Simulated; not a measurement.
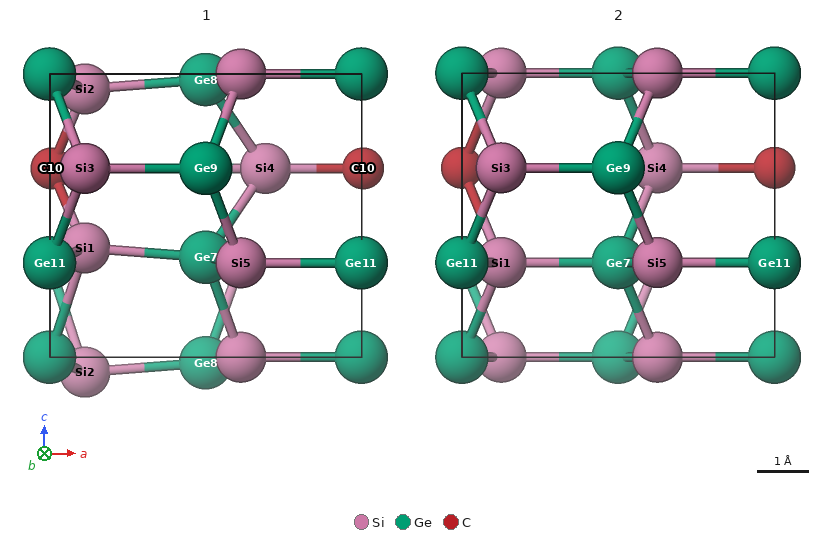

Two geometries of solid Si6Ge5C (set up in P31m), drawn at one scale. One is the start of a relaxation, the other its converged end. The picture is a ball-and-stick view of the cell of the calculation, seen along the b axis.

Theory: DFT PBEsol, scalar-relativistic, plane waves, PAW. Settings: plane-wave cutoff 420 eV; k-point mesh 6 × 6 × 6; occupations gaussian; smearing width 0.01 eV; no spin polarisation; cell and atoms relaxed; force threshold 0.015 eV/Å; at most 60 steps.

### Which geometry has the lower energy?

Structure 1 is the relaxed one. Case: 1 of 6 Ge sites taken by C, cell and atoms relaxed. A Si atom moves most relative to the cell: 0.41 Å along +a. By element the largest moves are Si 0.41 Å, Ge 0.13 Å, C 0.03 Å. Cell: a 6.211 → 6.195 Å (−0.3 %), b = c 6.518 → 6.498 Å (−0.3 %). Volume −0.9 %. Some distances before and after: C–Si 2.325 → 1.941 Å, Ge–Si 2.308 → 2.458 Å, Ge–Si 2.325 → 2.409 Å, Ge–Si 2.308 → 2.360 Å. Bond angles that change, for instance: Ge–Si–Ge 109.2° → 96.8°, Ge–Si–C 109.8° → 120.3°, Ge–Si–Ge 109.2° → 99.5°. The space group stays P31m (No. 157). After 6 accepted moves (7 points after the start) the energy has fallen by 247 meV per atom. Largest force component: 3.1 eV/Å at the start, 0.0079 eV/Å at the end. The pressure goes from 3.11 to 0.00 GPa. At 1 point the geometry stayed and the basis and grid were re-selected for the new cell (energy shift of 0.1 meV per atom at most each time).

Time and hardware: the PBEsol cell relaxation behind this (12 atoms in its input) took 3.7 min of wall time on 2 threads of Arm Neoverse V1, with a peak memory of 0.71 GiB. Command: `dft run input.yaml --threads 2 --pin off --max-ram 5120MiB --backend cpu --events-out ev --progress --plain --runs-dir out`. The host was shared with other jobs. The program was a development build.
